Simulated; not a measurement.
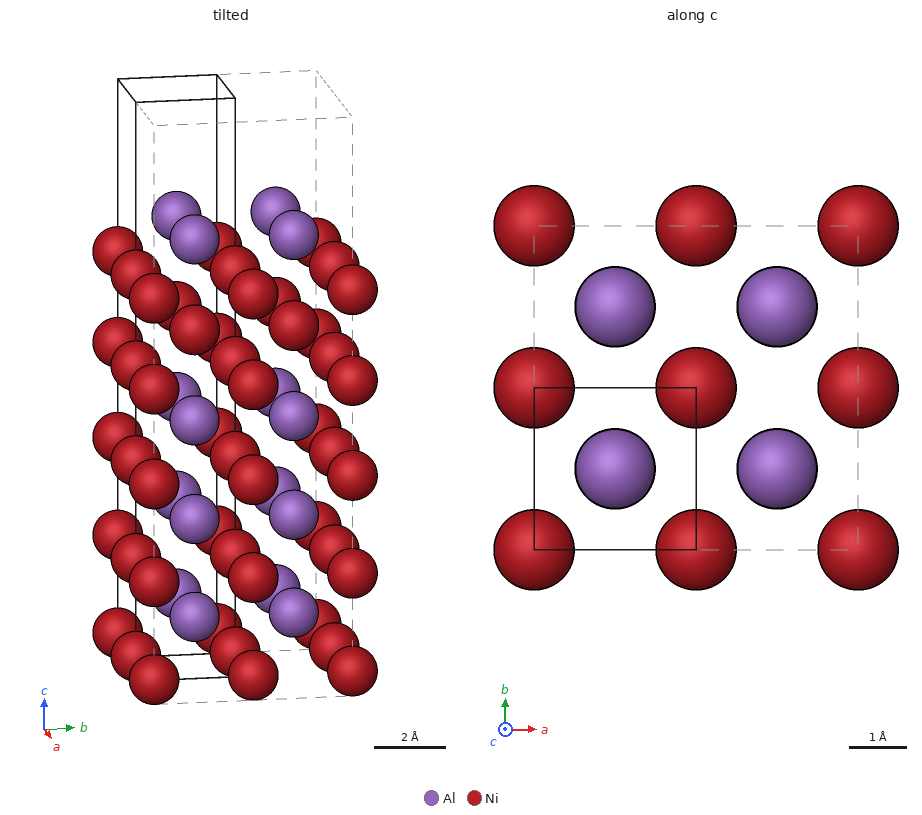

A spheres-only rendering, viewed slightly off an axis and along the c axis. The conventional unit cell (solid box) is repeated to 2×2×1 cells.

Formula: Al2Ni3. The atoms follow space group P4mm (No. 99); the Bravais lattice is primitive tetragonal. Atoms per cell: 10 (4 Al, 6 Ni).

Its origin is a structure listed in the Materials Project. The crystal was then opened or pressed together across a cut. It was set up as input for a calculation with the program.

Timing: the PBEsol single point behind this was stopped at its time limit after 5 min of wall time on 2 threads of Arm Neoverse V2. Shared host; development build.
